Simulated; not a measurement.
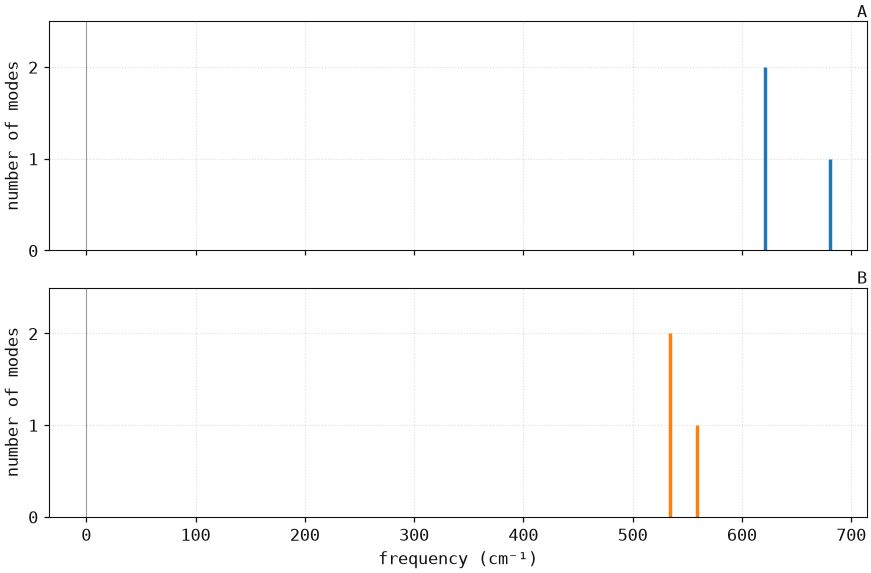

The figure compares two calculations of the zone-centre optical phonon frequencies (the three acoustic modes are left out). The first is for TaN, space group P-6m2 (No. 187).

Structure:
```yaml
crystal:
  lattice:
    - [2.81780, 0.00000, 0.00000]
    - [-1.40890, 2.44029, 0.00000]
    - [0.00000, 0.00000, 2.77994]
  atoms:
    - { symbol: Ta, position: [0.33333, 0.66667, 0.50000] }
    - { symbol: N, position: [0.00000, 0.00000, 0.00000] }
```

Calculation: harmonic phonon frequencies at the zone centre with atoms at rest in the given cell, without the long-range term of polar modes, the three translations left out, imaginary frequencies are negative; plane waves with PAW datasets, Γ-centred k mesh. Level: LDA, no spin polarisation.

```json
{"setting": "wave cutoff", "value": "420 eV"}
{"setting": "k mesh", "value": "18×18×14"}
{"setting": "occupations", "value": "Fermi–Dirac"}
{"setting": "smearing width", "value": "0.15 eV"}
{"setting": "pressure", "value": "40 GPa"}
{"setting": "phonon method", "value": "linear response"}
```

In the second, the cell is expanded by 10.0 % in volume, to 10.52 Å³/atom, with shape and atoms relaxed (pressure −3 GPa against 40).

Q: Which of A and B is the second calculation, and what did the change do?

A: B. The highest mode falls from 680.4 to 558.9 cm⁻¹ (−18 %) and the lowest optical mode falls from 621.1 to 534.3 cm⁻¹ (−14 %). The shift of the highest mode amounts to a Grüneisen parameter of 2.06.

For both, limits of the calculation: metal sensitive to the k mesh.

Cost: of two timed runs behind this (LDA phonon), the shorter needed 30 s of wall time and the longer 49 s, on one thread of AMD EPYC 9R45 (Zen 5) or Intel Xeon Platinum 8488C (Sapphire Rapids). Launch command: `dft run input.yaml --threads 1 --pin off --max-ram 3072MiB --backend cpu --events-out ev --progress --plain --runs-dir out`. The hosts were shared with other jobs. The program was a development build.
